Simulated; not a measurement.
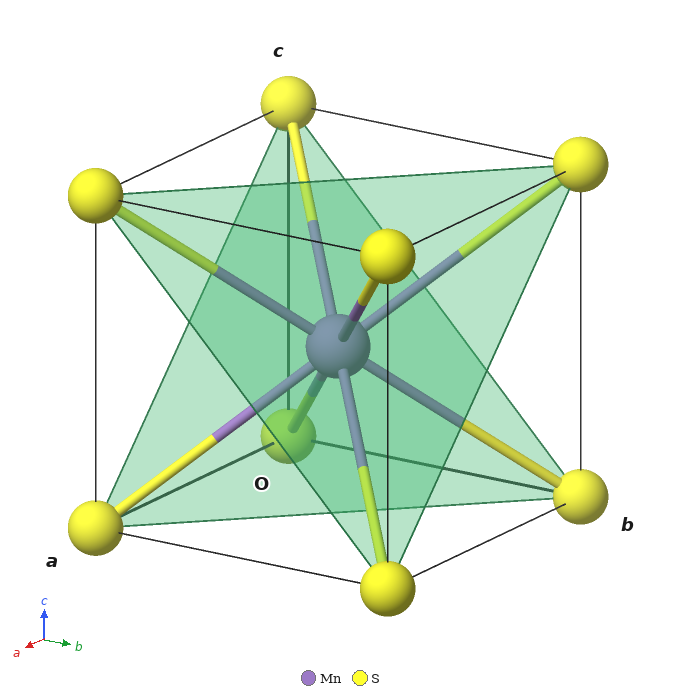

Crystal: MnS, the input geometry of an electronic-structure calculation (not necessarily at equilibrium). Every member of one family of equally spaced planes, hx + ky + lz = a whole number, that cuts the unit cell is shaded (one member passes through the origin O, touching the cell only at an edge or corner). The drawing is computed from the coordinates (standard cell, symmetry found to 0.002 Å).

a = 3.099 Å, b = 3.099 Å, c = 3.099 Å, α = 90.00°, β = 90.00°, γ = 90.00°.

**Index the planes.**

(1 1 1); the opposite sign names the same planes. The member next to the origin meets the axes a at 1, b at 1, c at 1.

**What is the spacing?**

d = 1.789 Å.

**Which atoms of the cell lie in these planes (within 0.03 Å)?**

The S atom.

Run time: the PBE single point behind this (2 atoms in its input) took 23 s on one thread (processor not recorded). The program was a development build.
